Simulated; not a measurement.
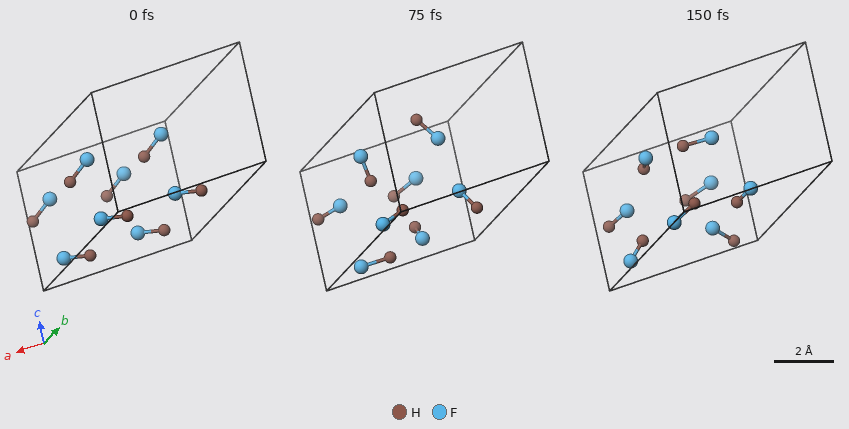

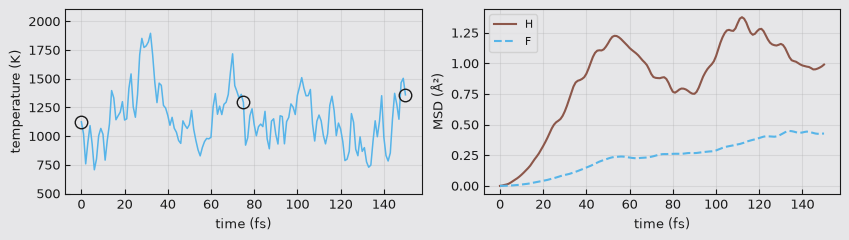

A Born-Oppenheimer molecular dynamics run of a 16-atom cell of HF (set up in Cmc2_1), 150 fs long. Frames and the history of the run. The picture is a ball-and-stick view of the simulation cell, seen from a free direction. Atoms that leave the cell re-enter on the other side.

All numbers below come from DFT PBE+D3(BJ), scalar-relativistic, plane waves, PAW. Run with plane-wave cutoff 420 eV; k-point mesh 2 × 2 × 2; Fermi-Dirac smearing 0.103 eV; volume 1.04 times that of the reference cell; Langevin thermostat (NVT); set temperature 1200 K; time step 1 fs; friction 0.05 per fs.

What do the frames and curves show?

Answer. Over the second half the temperature averages 1101 K (spread ±194 K). The potential energy in the second half lies on average 79.3 meV per atom above the first frame. The mean pressure there is 2.9 GPa. Root-mean-square distances from the starting positions over the second half, with the common drift of all atoms taken out: H 1.02 Å, F 0.59 Å. The heavy atoms stay within a fraction of a molecule's size of their starting places, while the hydrogen atoms travel further, as molecules turn; so short a run doesn't tell a liquid from a solid. The time step of 1 fs is long for the fastest vibrations here (lightest element hydrogen).

The run took roughly 4 core-minutes on a shared host.
